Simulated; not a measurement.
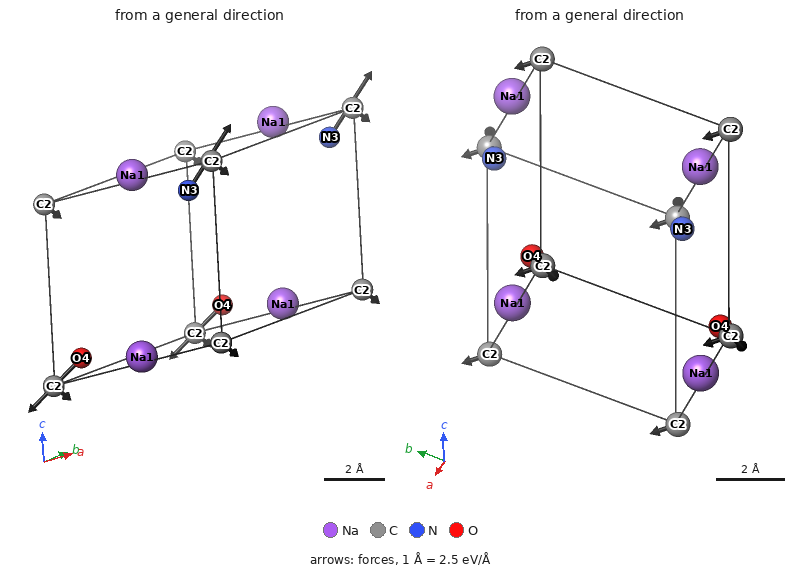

View from two general directions, drawn as a spheres-only model. Lines trace the edges of the cell (the run's own, in a reduced setting). The arrows are the computed forces on the atoms.

System: NaCNO. Run with DFT PBEsol, scalar-relativistic, plane waves, PAW and these settings: cutoff 420 eV, k-points about 0.29 Å⁻¹ apart, Gaussian smearing of 0.02 eV, no spin polarisation.

Q: Is this geometry relaxed?

A: No. The atoms still feel forces of up to about 5.9 eV/Å, far above a usual threshold of 0.01 to 0.03 eV/Å.

Its origin is a structure listed in the Materials Project. The cell was then strained or its atoms displaced on purpose. It was run through an electronic-structure code as a DFT input.

Time and hardware: the PBEsol single point behind this (4 atoms in its input) needed 12 s (wall time) on one thread (processor not recorded). The program was a development build.
